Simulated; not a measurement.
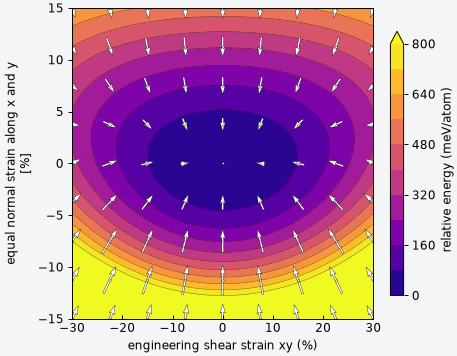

Energy landscape of Al2O3 (Cmc2_1, No. 36; 10 atoms in the cell). The energy is mapped over two homogeneous strains (x along [1 0 0], y along [0 1 0], z along [0 0 1] of the conventional cell). The first coordinate is: engineering shear strain xy; the second: equal normal strain along x and y. Nothing is relaxed (fractional coordinates fixed). The scan uses a 9 × 9 grid; 45 points were computed and 36 follow by symmetry. Points are written as (first, second). All energies are given in meV/atom relative to the lowest grid point. Method: DFT PBEsol, scalar-relativistic, plane waves, PAW. Settings: cutoff 520 eV, k-mesh 6×6×6, gaussian smearing 0.05 eV, no spin polarisation.

Drawn: filled contours, dots at the grid points, arrows along the force (downhill), their lengths compressed, one colour for all values above the top of the scale. Between grid points the surface is interpolated. 

Describe this landscape.

Answer. The lowest grid point is at (0.0 %, 0.00 %). No other kind of well shows on this grid. The highest grid point, (−30.0 %, −15.00 %), lies 2070 meV/atom above the lowest. Round the minimum the two coordinates are nearly uncoupled. The gap on the k-mesh is 4.2 eV at the lowest point and runs from 1.6 to 5.5 eV over the map.

Grid values (meV/atom):

```tsv
second ↓, first →	−30.0	−22.5	−15.0	−7.5	0.0	7.5	15.0	22.5	30.0
15.00	639	588	553	532	526	532	553	588	639
11.25	479	409	362	334	325	334	362	409	479
7.50	363	271	208	171	159	171	208	271	363
3.75	311	191	108	60	44	60	108	191	311
0.00	345	191	84	21	0	21	84	191	345
−3.75	495	297	160	80	53	80	160	297	495
−7.50	798	547	373	271	237	271	373	547	798
−11.25	1302	985	765	636	593	636	765	985	1302
−15.00	2070	1670	1393	1230	1176	1230	1393	1670	2070
```

Each point was launched as `dft run input.yaml --threads 4 --pin off --max-ram 8192MiB --backend cpu --events-out ev --progress --plain --runs-dir out`. The whole map (45 points run) took 2.5 min on 4 threads of AMD EPYC 9R45 96-Core Processor (Zen 5), with other jobs on the host.

PAW datasets: the set soft_1.
